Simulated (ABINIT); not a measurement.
# KZnF₃: Bethe–Salpeter calculation (part 2 of 2)

KZnF₃ (Pm-3m, 5 atoms in the cell); Kohn-Sham DFT of a periodic cell, LDA, PseudoDojo NC SR LDA v0.4.1 standard, BSE, no spin polarisation (ABINIT 10.8.3); cutoff 1088.46 eV, 4×4×4 k-mesh, fixed occupations. The structure derives from an entry of the Crystallography Open Database.

Geometry of the input (Å; fractional positions):
```
4.0500  0.0000  0.0000
0.0000  4.0500  0.0000
0.0000  0.0000  4.0500
Zn 0.5000  0.5000  0.5000
K  0.0000  0.0000  0.0000
F  0.5000  0.0000  0.5000
F  0.0000  0.5000  0.5000
F  0.5000  0.5000  0.0000
```

### The program's output, continued
```
 cartesian coordinates (angstrom) at end:
    1      2.02499999861712     2.02499999861712     2.02499999861712
    2      0.00000000000000     0.00000000000000     0.00000000000000
    3      2.02499999861712     0.00000000000000     2.02499999861712
    4      0.00000000000000     2.02499999861712     2.02499999861712
    5      2.02499999861712     2.02499999861712     0.00000000000000

 cartesian forces (hartree/bohr) at end:
    1     -0.00000000000000    -0.00000000000000    -0.00000000000000
    2     -0.00000000000000    -0.00000000000000    -0.00000000000000
    3     -0.00000000000000    -0.00000000000000    -0.00000000000000
    4     -0.00000000000000    -0.00000000000000    -0.00000000000000
    5     -0.00000000000000    -0.00000000000000    -0.00000000000000
 frms,max,avg= 0.0000000E+00 0.0000000E+00   0.000E+00  0.000E+00  0.000E+00 h/b

 cartesian forces (eV/Angstrom) at end:
    1     -0.00000000000000    -0.00000000000000    -0.00000000000000
    2     -0.00000000000000    -0.00000000000000    -0.00000000000000
    3     -0.00000000000000    -0.00000000000000    -0.00000000000000
    4     -0.00000000000000    -0.00000000000000    -0.00000000000000
    5     -0.00000000000000    -0.00000000000000    -0.00000000000000
 frms,max,avg= 0.0000000E+00 0.0000000E+00   0.000E+00  0.000E+00  0.000E+00 e/A
 length scales=  7.653390804700  7.653390804700  7.653390804700 bohr
              =  4.049999997234  4.049999997234  4.049999997234 angstroms
 Fermi (or HOMO) energy (hartree) =   0.05805   Average Vxc (hartree)=  -0.39668
 Eigenvalues (hartree) for nkpt=  10  k points:
 kpt#   1, nband= 25, wtk=  0.01563, kpt=  0.0000  0.0000  0.0000 (reduced coord)
  -4.40941   -2.74249   -2.74249   -2.74249   -0.91364   -0.71425   -0.68974   -0.68974
  -0.31435   -0.31435   -0.31435   -0.09115   -0.09115   -0.09115   -0.07220   -0.07220
  -0.07220   -0.05905   -0.05905   -0.01181   -0.01181   -0.01181   -0.00438   -0.00438
  -0.00438
 prteigrs : prtvol=0 or 1, do not print more k-points.

--- !EnergyTerms
iteration_state     : {dtset: 1, }
comment             : Components of total free energy in Hartree
kinetic             :  1.51384846323220E+02
hartree             :  1.22555197084507E+02
xc                  : -4.46682164477561E+01
Ewald energy        : -1.66106594877513E+02
psp_core            :  5.55274864948174E+00
local_psp           : -3.29296609479045E+02
non_local_psp       : -5.22157626917562E+01
total_energy        : -3.12794391438862E+02
total_energy_eV     : -8.51156900101945E+03
band_energy         : -3.45475916240688E+01
...

 Cartesian components of stress tensor (hartree/bohr^3)
  sigma(1 1)=  1.78238300E-04  sigma(3 2)=  0.00000000E+00
  sigma(2 2)=  1.78238300E-04  sigma(3 1)=  0.00000000E+00
  sigma(3 3)=  1.78238300E-04  sigma(2 1)=  0.00000000E+00

-Cartesian components of stress tensor (GPa)         [Pressure= -5.2440E+00 GPa]
- sigma(1 1)=  5.24395183E+00  sigma(3 2)=  0.00000000E+00
- sigma(2 2)=  5.24395183E+00  sigma(3 1)=  0.00000000E+00
- sigma(3 3)=  5.24395183E+00  sigma(2 1)=  0.00000000E+00

================================================================================
== DATASET  2 ==================================================================

--- !DatasetInfo
iteration_state: {dtset: 2, }
dimensions: {natom: 5, nkpt: 64, mband: 34, nsppol: 1, nspinor: 1, nspden: 1, mpw: 5453, }
cutoff_energies: {ecut:  40.0, pawecutdg:  -1.0, }
electrons: {nelect:   5.00000000E+01, charge:   0.00000000E+00, occopt:   1.00000000E+00, tsmear:   1.00000000E-02, }
meta: {optdriver: 0, ionmov: 0, optcell: 0, iscf: -2, paral_kgb: 0, }
...

 mkfilename : getden/=0, take file _DEN from output of DATASET   1.

 Exchange-correlation functional for the present dataset will be:
  LDA: Perdew-Wang 92 LSD fit to Ceperley-Alder data - ixc=7
  J.P.Perdew and Y.Wang, PRB 45, 13244 (1992)

 Real(R)+Recip(G) space primitive vectors, cartesian coordinates (Bohr,Bohr^-1):
 R(1)=  7.6533908  0.0000000  0.0000000  G(1)=  0.1306610  0.0000000  0.0000000
 R(2)=  0.0000000  7.6533908  0.0000000  G(2)=  0.0000000  0.1306610  0.0000000
 R(3)=  0.0000000  0.0000000  7.6533908  G(3)=  0.0000000  0.0000000  0.1306610
 Unit cell volume ucvol=  4.4829270E+02 bohr^3
 Angles (23,13,12)=  9.00000000E+01  9.00000000E+01  9.00000000E+01 degrees

 getcut: wavevector=  0.0000  0.0000  0.0000  ngfft=  45  45  45
         ecut(hartree)=     40.000   => boxcut(ratio)=   2.01931
--------------------------------------------------------------------------------

================================================================================
 Non-SCF case, kpt    1 (  0.02750  0.05250  0.07750), residuals and eigenvalues=
  6.35E-13  5.16E-13  4.81E-13  4.73E-13  3.21E-13  2.70E-13  9.38E-13  9.13E-13
  7.24E-13  3.24E-13  5.02E-13  9.21E-13  5.30E-13  6.12E-13  2.96E-13  6.56E-13
  8.31E-13  3.33E-13  8.45E-13  4.32E-13  9.21E-13  4.44E-13  7.70E-13  2.85E-13
  9.78E-13  5.21E-13  5.07E-13  2.75E-13  2.21E-13  4.33E-13  1.61E-12  7.91E-13
  5.68E-05  5.39E-05
 -4.4094E+00 -2.7425E+00 -2.7425E+00 -2.7425E+00 -9.1355E-01 -7.1380E-01
 -6.9004E-01 -6.8983E-01 -3.1443E-01 -3.1426E-01 -3.1402E-01 -9.7377E-02
 -9.4188E-02 -9.1980E-02 -7.3290E-02 -7.3090E-02 -7.2328E-02 -5.6710E-02
 -5.3258E-02 -1.2379E-02 -1.1713E-02 -1.1261E-02 -7.5374E-03 -3.9268E-03
 -2.7354E-03  2.0244E-01  3.7818E-01  3.7839E-01  3.9918E-01  4.6401E-01
  4.6418E-01  4.6460E-01  5.6826E-01  5.7500E-01
 prteigrs : prtvol=0 or 1, do not print more k-points.

--- !ResultsGS
iteration_state: {dtset: 2, }
comment   : Summary of ground state results
lattice_vectors:
- [  7.6533908,   0.0000000,   0.0000000, ]
- [  0.0000000,   7.6533908,   0.0000000, ]
- [  0.0000000,   0.0000000,   7.6533908, ]
lattice_lengths: [   7.65339,    7.65339,    7.65339, ]
lattice_angles: [ 90.000,  90.000,  90.000, ] # degrees, (23, 13, 12)
lattice_volume:   4.4829270E+02
convergence: {deltae:  0.000E+00, res2:  0.000E+00, residm:  9.986E-13, diffor:  0.000E+00, }
etotal    :  -3.12794391E+02
entropy   :   0.00000000E+00
fermie    :   5.80488990E-02
cartesian_stress_tensor: null
pressure_GPa: null
xred      :
- [  5.0000E-01,   5.0000E-01,   5.0000E-01, Zn]
- [  0.0000E+00,   0.0000E+00,   0.0000E+00,  K]
- [  5.0000E-01,   0.0000E+00,   5.0000E-01,  F]
- [  0.0000E+00,   5.0000E-01,   5.0000E-01,  F]
- [  5.0000E-01,   5.0000E-01,   0.0000E+00,  F]
cartesian_forces: null
force_length_stats: {min: null, max: null, mean: null, }
...

 Integrated electronic density in atomic spheres:
 ------------------------------------------------
 Atom  Sphere_radius  Integrated_density
    1        2.00000         18.08211232
    2        2.00000          6.91957987
    3        2.00000          7.03627812
    4        2.00000          7.03627812
    5        2.00000          7.03627812
================================================================================

 ----iterations are completed or convergence reached----

 Mean square residual over all n,k,spin=   54.166E-14; max=  99.863E-14
 reduced coordinates (array xred) for    5 atoms
       0.500000000000      0.500000000000      0.500000000000
       0.000000000000      0.000000000000      0.000000000000
       0.500000000000      0.000000000000      0.500000000000
       0.000000000000      0.500000000000      0.500000000000
       0.500000000000      0.500000000000      0.000000000000

 cartesian coordinates (angstrom) at end:
    1      2.02499999861712     2.02499999861712     2.02499999861712
    2      0.00000000000000     0.00000000000000     0.00000000000000
    3      2.02499999861712     0.00000000000000     2.02499999861712
    4      0.00000000000000     2.02499999861712     2.02499999861712
    5      2.02499999861712     2.02499999861712     0.00000000000000
 length scales=  7.653390804700  7.653390804700  7.653390804700 bohr
              =  4.049999997234  4.049999997234  4.049999997234 angstroms
 Eigenvalues (hartree) for nkpt=  64  k points:
 kpt#   1, nband= 34, wtk=  0.01563, kpt=  0.0275  0.0525  0.0775 (reduced coord)
  -4.40941   -2.74249   -2.74249   -2.74249   -0.91355   -0.71380   -0.69004   -0.68983
  -0.31443   -0.31426   -0.31402   -0.09738   -0.09419   -0.09198   -0.07329   -0.07309
  -0.07233   -0.05671   -0.05326   -0.01238   -0.01171   -0.01126   -0.00754   -0.00393
  -0.00274    0.20244    0.37818    0.37839    0.39918    0.46401    0.46418    0.46460
   0.56826    0.57500
 prteigrs : prtvol=0 or 1, do not print more k-points.

================================================================================
== DATASET  3 ==================================================================

--- !DatasetInfo
iteration_state: {dtset: 3, }
dimensions: {natom: 5, nkpt: 64, mband: 28, nsppol: 1, nspinor: 1, nspden: 1, mpw: 2691, }
cutoff_energies: {ecut:  25.0, pawecutdg:  -1.0, }
electrons: {nelect:   5.00000000E+01, charge:   0.00000000E+00, occopt:   1.00000000E+00, tsmear:   1.00000000E-02, }
meta: {optdriver: 99, bs_calctype: 1, bs_algorithm: 1, }
...

 mkfilename : getwfk/=0, take file _WFK from output of DATASET   2.

 mkfilename : getden/=0, take file _DEN from output of DATASET   1.

 Exchange-correlation functional for the present dataset will be:
  LDA: Perdew-Wang 92 LSD fit to Ceperley-Alder data - ixc=7
  J.P.Perdew and Y.Wang, PRB 45, 13244 (1992)

 Exciton: Calculation of dielectric properties by solving the Bethe-Salpeter equation
 in frequency domain and reciprocal space on a transitions basis set.
 Based on a program developed by L. Reining, V. Olevano, F. Sottile,
 S. Albrecht, and G. Onida. Incorporated in ABINIT by M. Giantomassi.

 Real(R)+Recip(G) space primitive vectors, cartesian coordinates (Bohr,Bohr^-1):
 R(1)=  7.6533908  0.0000000  0.0000000  G(1)=  0.1306610  0.0000000  0.0000000
 R(2)=  0.0000000  7.6533908  0.0000000  G(2)=  0.0000000  0.1306610  0.0000000
 R(3)=  0.0000000  0.0000000  7.6533908  G(3)=  0.0000000  0.0000000  0.1306610
 Unit cell volume ucvol=  4.4829270E+02 bohr^3
 Angles (23,13,12)=  9.00000000E+01  9.00000000E+01  9.00000000E+01 degrees

--- Pseudopotential description ------------------------------------------------
- pspini: atom type   1  psp file is ./Zn.upf
  30.00000  20.00000  180309                  znucl, zion, pspdat
12 -1012 2 -1 1296                            pspcod,pspxc,lmax,lloc,mmax
     nproj     2     2     2

- pspini: atom type   2  psp file is ./K.upf
  19.00000   9.00000  180309                  znucl, zion, pspdat
12 -1012 2 -1 2170                            pspcod,pspxc,lmax,lloc,mmax
     nproj     2     2     2

- pspini: atom type   3  psp file is ./F.upf
   9.00000   7.00000  201202                  znucl, zion, pspdat
12 -1012 2 -1 824                             pspcod,pspxc,lmax,lloc,mmax
     nproj     2     2     1

--------------------------------------------------------------------------------

 ==== K-mesh for the wavefunctions ====
 Number of points in the irreducible wedge :    64
 Reduced coordinates and weights :

     1)     2.75000000E-02  5.25000000E-02  7.75000000E-02       0.01563
     2)     2.77500000E-01  5.25000000E-02  7.75000000E-02       0.01563
     3)    -4.72500000E-01  5.25000000E-02  7.75000000E-02       0.01563
     4)    -2.22500000E-01  5.25000000E-02  7.75000000E-02       0.01563
   [... 60 further points ...]

 Together with 48 symmetry operations and time-reversal symmetry
 yields    64 points in the full Brillouin Zone.

 ==== Q-mesh for the screening function ====
 Number of points in the irreducible wedge :    10
 Reduced coordinates and weights :

     1)     0.00000000E+00  0.00000000E+00  0.00000000E+00       0.01563
     2)     2.50000000E-01  0.00000000E+00  0.00000000E+00       0.09375
     3)     5.00000000E-01  0.00000000E+00  0.00000000E+00       0.04688
     4)     2.50000000E-01  2.50000000E-01  0.00000000E+00       0.18750
     5)     5.00000000E-01  2.50000000E-01  0.00000000E+00       0.18750
     6)     5.00000000E-01  5.00000000E-01  0.00000000E+00       0.04688
     7)     2.50000000E-01  2.50000000E-01  2.50000000E-01       0.12500
     8)     5.00000000E-01  2.50000000E-01  2.50000000E-01       0.18750
     9)     5.00000000E-01  5.00000000E-01  2.50000000E-01       0.09375
    10)     5.00000000E-01  5.00000000E-01  5.00000000E-01       0.01563

 Together with 48 symmetry operations and time-reversal symmetry
 yields    64 points in the full Brillouin Zone.

 vcoul_init : cutoff-mode = AUXILIARY_FUNCTION
 q-points for optical limit:   1
     1)      0.000010    0.000020    0.000030
 setmesh: FFT mesh size selected  =    25x   25x   25
          total number of points  =        15625

 ==== Fundamental parameters for the solution of the Bethe-Salpeter equation: ====
 Algorithm: Direct diagonalization.
 Dimension of the v, W matrices,  npweps  = 251
 Cutoff for the wavefunctions,    npwwfn  = 2721
 Number of k-points in the IBZ,   nkibz   = 64
 Highest empty band included,     nband   = 28
 === Spin UP ===
 Number of resonant transitions          576
 Lowest occupied state                   23
 Highest occupied state                  25
 Lowest unoccupied state                 26
 Highest unoccupied state                28
 Minimum frequency [eV]           Emin    =   0.00
 Maximum frequency [eV]           Emax    =  14.00
 Frequency step [eV]              dE      =   0.05
 Lorentzian broadening [eV]       eta     =   0.20
 RPA L0 with KS energies and KS wavefunctions
 Scissors operator energy [eV] =          1.20
 Local fields effects (v term) included
 Excitonic effects (W term) excluded
 Resonant-only calculation (Hermitian case)

 Calculating epsilon_Macro(q-->0,w), along the following directions:
 q = (  1.218075  0.000000  0.000000) [r.l.u.]
 q = (  0.000000  1.218075  0.000000) [r.l.u.]
 q = (  0.000000  0.000000  1.218075) [r.l.u.]
 q = (  1.218075  0.000000  0.000000) [r.l.u.]
 q = (  0.000000  1.218075  0.000000) [r.l.u.]
 q = (  0.000000  0.000000  1.218075) [r.l.u.]
 Number of electrons calculated from density =   49.9819; Expected =   50.0000
 average of density, n =  0.111494
 r_s =    1.2889
 omega_plasma =   32.2093 [eV]

 Direct diagonalization of the resonant excitonic Hamiltonian, Matrix size= 576
 Excitonic eigenvalues in eV up to n=   32
   6.78770   6.81995   6.92008   7.18406   7.25972   7.33073   7.42740   7.46778
   7.46997   7.50143   7.60342   7.63907   7.64659   7.70707   7.83045   7.84014
   7.87744   7.89279   7.95763   7.97256   7.99044   7.99828   8.02145   8.05150
   8.06436   8.11571   8.12491   8.12761   8.13959   8.18481   8.18876   8.20473

 First excitonic eigenvalue=    6.79 [eV]
 Last  excitonic eigenvalue=   13.13 [eV]

 GW  direct gap       6.78  0.00 [eV]
 EXC direct gap       6.79  0.00 [eV]
 EXC binding energy  -0.00  0.00 [eV]

 Excitonic eigenvalues up to the GW energy gap [eV]

 Macroscopic dielectric function:
 omega [eV] <KS_RPA_nlf>  <GW_RPA_nlf>  <BSE>
   0.0000   1.4158   0.0000   1.3605   0.0000   1.3576   0.0000
   0.0500   1.4158   0.0001   1.3605   0.0001   1.3577   0.0001
   0.1000   1.4159   0.0003   1.3605   0.0002   1.3577   0.0002
   0.1500   1.4160   0.0004   1.3606   0.0003   1.3577   0.0003
   0.2000   1.4161   0.0006   1.3607   0.0004   1.3578   0.0004
   0.2500   1.4163   0.0007   1.3608   0.0005   1.3579   0.0004
   0.3000   1.4165   0.0009   1.3609   0.0005   1.3580   0.0005
   0.3500   1.4167   0.0010   1.3610   0.0006   1.3582   0.0006
   0.4000   1.4170   0.0011   1.3612   0.0007   1.3584   0.0007
   0.4500   1.4173   0.0013   1.3614   0.0008   1.3585   0.0008

 Writing KS-RPA macroscopic dielectric function without local fields to file: runo_DS3_RPA_NLF_MDF
 Writing GW-RPA macroscopic dielectric function without local fields to file: runo_DS3_GW_NLF_MDF
 Writing EXC Macroscopic dielectric function to file: runo_DS3_EXC_MDF

== END DATASET(S) ==============================================================
================================================================================

 -outvars: echo values of variables after computation  --------
            acell      7.6533908047E+00  7.6533908047E+00  7.6533908047E+00 Bohr
           etotal1    -3.1279439144E+02
           etotal3     0.0000000000E+00
            fcart1    -0.0000000000E+00 -0.0000000000E+00 -0.0000000000E+00
                      -0.0000000000E+00 -0.0000000000E+00 -0.0000000000E+00
                      -0.0000000000E+00 -0.0000000000E+00 -0.0000000000E+00
                      -0.0000000000E+00 -0.0000000000E+00 -0.0000000000E+00
                      -0.0000000000E+00 -0.0000000000E+00 -0.0000000000E+00
            fcart3     0.0000000000E+00  0.0000000000E+00  0.0000000000E+00
                       0.0000000000E+00  0.0000000000E+00  0.0000000000E+00
                       0.0000000000E+00  0.0000000000E+00  0.0000000000E+00
                       0.0000000000E+00  0.0000000000E+00  0.0000000000E+00
                       0.0000000000E+00  0.0000000000E+00  0.0000000000E+00
           strten1     1.7823829977E-04  1.7823829977E-04  1.7823829977E-04
                       0.0000000000E+00  0.0000000000E+00  0.0000000000E+00
           strten3     0.0000000000E+00  0.0000000000E+00  0.0000000000E+00
                       0.0000000000E+00  0.0000000000E+00  0.0000000000E+00
           xangst      2.0249999986E+00  2.0249999986E+00  2.0249999986E+00
                       0.0000000000E+00  0.0000000000E+00  0.0000000000E+00
                       2.0249999986E+00  0.0000000000E+00  2.0249999986E+00
                       0.0000000000E+00  2.0249999986E+00  2.0249999986E+00
                       2.0249999986E+00  2.0249999986E+00  0.0000000000E+00
             xred      5.0000000000E-01  5.0000000000E-01  5.0000000000E-01
                       0.0000000000E+00  0.0000000000E+00  0.0000000000E+00
                       5.0000000000E-01  0.0000000000E+00  5.0000000000E-01
                       0.0000000000E+00  5.0000000000E-01  5.0000000000E-01
                       5.0000000000E-01  5.0000000000E-01  0.0000000000E+00
 Calculation completed.
```

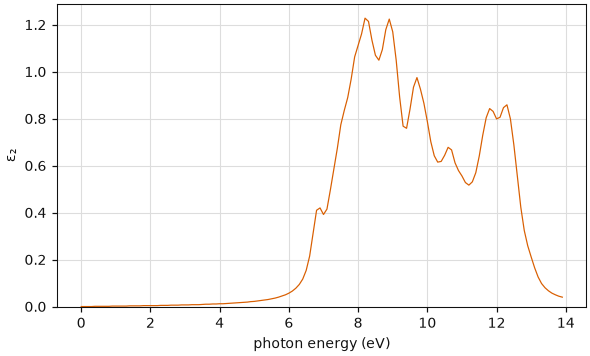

Imaginary part of the dielectric function (first component that the program prints). The highest peak, 1.2, lies at 8.20 eV.

### Key numbers

| quantity | value |
| --- | --- |
| outcome | converged |
| space group (tolerance 0.01 Å) | Pm-3m (221) |
| electrons treated | 50 |
| free energy | −8511.5690 eV |
| Fermi energy | 1.580 eV |
| pressure | −5.24 GPa |
| largest force (length of the vector) | under 0.001 eV/Å |
| wall time | 6.7 min |
| peak memory | 1.3 GiB |

### Notes

Further notes kept with the run: Wrong value for nkref: nkref= 64 nkbz= 3072 nkbzmx =6144; Hacking the rottb tables!. Points of doubt noted for this run: k mesh coarse for spectra. The cell is under a tension of 5.2 GPa at this level, so it is not at its volume of zero pressure.

Hardware: one thread of Arm Neoverse V2. The host was shared with other jobs.
